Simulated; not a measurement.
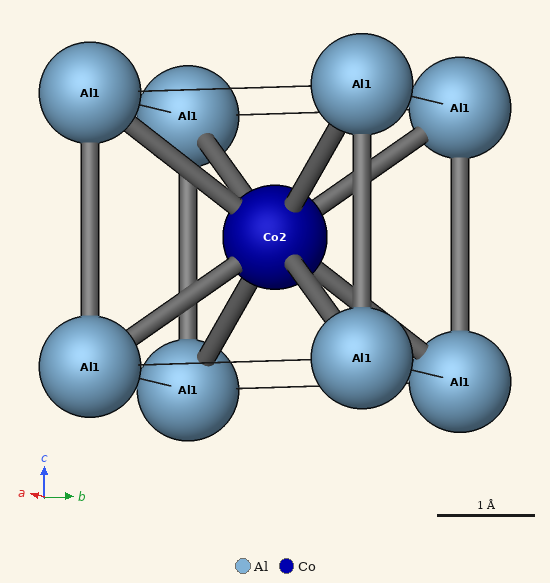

Figure 1. The input geometry of the first run (ball-and-stick view of the cell of the calculation, seen at an oblique angle; atoms are numbered from 1 in the order of the input).

**Two runs on AlCo**

System: AlCo (P4/mmm, 2 atoms in the cell).
Method of the first run: DFT PBE, scalar-relativistic, plane waves, PAW, no spin polarisation.

The structure derives from a Materials Project entry. Text and figures count atoms from 1; the logs count them from 0 in places.

Input file, the first run:
```yaml
crystal:
  lattice:
    - [3.0016272859, 0.0, 0.0]
    - [0.0, 3.0016272859, 0.0]
    - [0.0, 0.0, 2.8519024094]
  atoms:
    - { symbol: Al, position: [0.0, 0.0, 0.0] }
    - { symbol: Co, position: [0.5, 0.5, 0.5] }
basis:
  ecutwfc: 420
kpoints:
  mp_grid: { grid: [22, 22, 22] }
hamiltonian:
  xc: pbe
scf:
  occupations: { method: gaussian, width: 0.15 }
output:
  forces: true
  stress: true
  eigenvalues: true
```

Command:
```bash
dft run input.yaml --threads 1 --pin off --max-ram 2560MiB --backend cpu --events-out ev --progress --plain --runs-dir out
```

Hardware: 1 thread of Arm Neoverse V1, 24 GiB of memory available, shared host.

Output, shortened to warnings, some set-up lines, iterations and results (the first run):
```
Basis set: ecut = 420 eV, 489 PW (Γ), exchange–correlation on 48×48×40 points (8 copies of the dense FFT grid, shifted against one another)
Symmetry: 16 space group operations
k-points: 936 of 10648
Initial density: superposition of atomic densities (neutral atoms: chi_scale 0, normalization atom), corrected by the library's trained network
[...]
SCF iter   1: F=—  HF=-5664.699700 eV  |F-HF|=—  |Δ(HF+E_count)|=         —  Δρ=5.07e-3  dr2=4.44e-3  ethr=1.77e-3  ⟨swp⟩=4.1  Hψ=60042  notcnv=0
SCF iter   2: F=—  HF=-5664.699536 eV  |F-HF|=—  |Δ(HF+E_count)|=   1.64e-4  Δρ=2.86e-3  dr2=1.58e-3  ethr=2.22e-5  ⟨swp⟩=1.3  Hψ=21626  notcnv=0
SCF iter   3: F=—  HF=-5664.699417 eV  |F-HF|=—  |Δ(HF+E_count)|=   1.19e-4  Δρ=2.88e-4  dr2=1.29e-5  ethr=7.90e-6  ⟨swp⟩=1.0  Hψ=13135  notcnv=0
SCF iter   4: F=—  HF=-5664.699421 eV  |F-HF|=—  |Δ(HF+E_count)|=   4.42e-6  Δρ=8.45e-5  dr2=3.23e-7  ethr=6.46e-8  ⟨swp⟩=2.3  Hψ=18149  notcnv=0
SCF iter   5: F=-5664.699421 eV  HF=-5664.699422 eV  |F-HF|=7.49e-8  |Δ(HF+E_count)|=   2.73e-7  Δρ=2.79e-5  dr2=5.94e-8  ethr=1.62e-9  ⟨swp⟩=2.2  Hψ=21232  notcnv=0
SCF iter   6: F=-5664.699421 eV  HF=-5664.699421 eV  |F-HF|=4.61e-9  |Δ(HF+E_count)|=   3.02e-8  Δρ=7.95e-6  dr2=6.38e-9  ethr=2.97e-10  ⟨swp⟩=2.8  Hψ=46799  notcnv=0
SCF 1 converged in 6 iterations: F = -5664.699421 eV  dr2 = 6.38e-9
SCF converged after 6 iterations
Free energy (F): -5664.699421 eV
Harris-Foulkes:  -5664.699421 eV  (|F-HF|=4.61e-9)
Internal energy: -5664.685505 eV  (E = F + TS)
E sigma→0 (E₀):  -5664.692463 eV
Entropy (-TS):   -0.013917 eV (-6.958 meV/atom)
Fermi energy:    12.710318 eV
--- Per-component energies (eV) ---
  E_band       = -313.606965
  E_kinetic    = 478.514153
  E_local      = -3801.938202  (includes V_loc(G=0)·N_el)
  E_nonlocal   = 466.682380
  E_hartree    = 1636.991274
  E_xc         = -198.852027
  E_vxc        = -234.294741  (∫ρ·V_xc dr)
  E_paw        = -1984.787193  (= ΣΔE_a)
  E_vpaw       = -496.559271  (= ΣTr[D̂ρ^β])
  E_aug_tail   = 0.000084  (compensation charges beyond the density's cutoff)
  E_ewald      = -2261.295974
  E_smearing   = -0.013917  (= −TS)
  E_closure    = 0.000000  (closes the sum)
  Σ components = -5664.699421   (vs F -5664.699421, Δ=0.00e0)
--- Forces (eV/Å), atoms counted from 1 ---
  atom   1  Al     0.00000000     0.00000000     0.00000000
  atom   2  Co     0.00000000    -0.00000000    -0.00000000
  max |Σ_I F_I| component: 1.83e-28 eV/Å
--- Stress (GPa, compression-positive) ---
      -16.766763      -0.000000      -0.000000
       -0.000000     -16.766763      -0.000000
       -0.000000      -0.000000      -9.603093
  P = ⅓ Tr σ = -14.3789 GPa (-143.789 kbar)
```

For the second run the input was changed thus:
```diff
-  mp_grid: { grid: [22, 22, 22] }
+  mp_grid: { grid: [22, 21, 23] }
+  max_iter: 50
```

Predict how the results change.

The energy doesn't change within 0.01 meV per atom. The number of SCF iterations is the same. The irreducible k-points go from 936 to 1584. On the same kind of shared host the second run took about 1.7 times as long.

Output, shortened to warnings, some set-up lines, iterations and results (the second run):
```
Warning: crystal.symmetry: narrowed to the stabiliser of the k-point mesh — unitary ops 16 → 8; excluded 8 operations that carry a point of the 22×21×23 mesh (shift [0, 0, 0]) off the mesh (the run samples exactly the mesh kpoints.mp_grid names, as under crystal.symmetry.detect: false, and its converged state has the mesh's symmetry, not the crystal's; ε∞, the Born charges and the force constants …
Basis set: ecut = 420 eV, 489 PW (Γ), exchange–correlation on 48×48×40 points (8 copies of the dense FFT grid, shifted against one another)
Symmetry: 8 space group operations
k-points: 1584 of 10626
Initial density: superposition of atomic densities (neutral atoms: chi_scale 0, normalization atom), corrected by the library's trained network
[...]
SCF iter   1: F=—  HF=-5664.699705 eV  |F-HF|=—  |Δ(HF+E_count)|=         —  Δρ=5.08e-3  dr2=4.45e-3  ethr=1.77e-3  ⟨swp⟩=4.1  Hψ=101550  notcnv=0
SCF iter   2: F=—  HF=-5664.699540 eV  |F-HF|=—  |Δ(HF+E_count)|=   1.65e-4  Δρ=2.86e-3  dr2=1.58e-3  ethr=2.23e-5  ⟨swp⟩=1.3  Hψ=36570  notcnv=0
SCF iter   3: F=—  HF=-5664.699421 eV  |F-HF|=—  |Δ(HF+E_count)|=   1.19e-4  Δρ=2.88e-4  dr2=1.29e-5  ethr=7.91e-6  ⟨swp⟩=1.0  Hψ=22206  notcnv=0
SCF iter   4: F=—  HF=-5664.699422 eV  |F-HF|=—  |Δ(HF+E_count)|=   1.15e-6  Δρ=8.45e-5  dr2=3.23e-7  ethr=6.45e-8  ⟨swp⟩=2.3  Hψ=30721  notcnv=0
SCF iter   5: F=-5664.699422 eV  HF=-5664.699422 eV  |F-HF|=7.50e-8  |Δ(HF+E_count)|=   2.73e-7  Δρ=2.78e-5  dr2=5.93e-8  ethr=1.62e-9  ⟨swp⟩=2.2  Hψ=36073  notcnv=0
SCF iter   6: F=-5664.699422 eV  HF=-5664.699422 eV  |F-HF|=4.67e-9  |Δ(HF+E_count)|=   3.02e-8  Δρ=7.99e-6  dr2=6.45e-9  ethr=2.97e-10  ⟨swp⟩=2.8  Hψ=78800  notcnv=0
SCF 1 converged in 6 iterations: F = -5664.699422 eV  dr2 = 6.45e-9
SCF converged after 6 iterations
Free energy (F): -5664.699422 eV
Harris-Foulkes:  -5664.699422 eV  (|F-HF|=4.67e-9)
Internal energy: -5664.685498 eV  (E = F + TS)
E sigma→0 (E₀):  -5664.692460 eV
Entropy (-TS):   -0.013924 eV (-6.962 meV/atom)
Fermi energy:    12.710201 eV
--- Per-component energies (eV) ---
  E_band       = -313.607363
  E_kinetic    = 478.513994
  E_local      = -3801.937219  (includes V_loc(G=0)·N_el)
  E_nonlocal   = 466.681984
  E_hartree    = 1636.990498
  E_xc         = -198.852033
  E_vxc        = -234.294748  (∫ρ·V_xc dr)
  E_paw        = -1984.786832  (= ΣΔE_a)
  E_vpaw       = -496.558575  (= ΣTr[D̂ρ^β])
  E_aug_tail   = 0.000084  (compensation charges beyond the density's cutoff)
  E_ewald      = -2261.295974
  E_smearing   = -0.013924  (= −TS)
  E_closure    = 0.000000  (closes the sum)
  Σ components = -5664.699422   (vs F -5664.699422, Δ=0.00e0)
--- Forces (eV/Å), atoms counted from 1 ---
  atom   1  Al     0.00000000     0.00000000     0.00000000
  atom   2  Co     0.00000000     0.00000000    -0.00000000
  max |Σ_I F_I| component: 1.34e-28 eV/Å
--- Stress (GPa, compression-positive) ---
      -16.768477      -0.000000      -0.000000
       -0.000000     -16.769233      -0.000000
       -0.000000      -0.000000      -9.599097
  P = ⅓ Tr σ = -14.3789 GPa (-143.789 kbar)
```

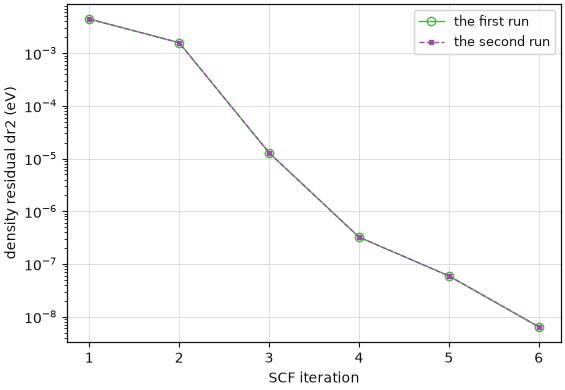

Figure 2. Convergence of the two runs: density residual dr2 against the SCF iteration. The first run takes 6 iterations in all, and the second run takes 6.

The two runs side by side:

```tsv
quantity	the first run	the second run
outcome	converged	converged
free energy per atom (eV)	−2832.3497	−2832.3497
energy per atom, smearing taken to zero (eV)	−2832.3462	−2832.3462
gap on the mesh (eV)	0.00	0.00
pressure (GPa)	−14.38	−14.38
largest force (eV/Å)	0.000	0.000
SCF iterations	6	6
irreducible k-points	936	1584
plane waves at Γ	489	489
wall time (shared host)	18 s	30 s
```

For the first run: The run has no spin polarisation, so a magnetic state may lie lower. The cell is under a tension of 14.4 GPa at this level, so it is not at its volume of zero pressure. For the second run: The input was spoiled on purpose: a mesh that breaks the symmetry (`kpoints.mp_grid.grid`). It hardly changed the energy here: the run converged to that of the sound run within 1 meV per atom. Warnings: the k-point mesh lowers the symmetry that the run can use.
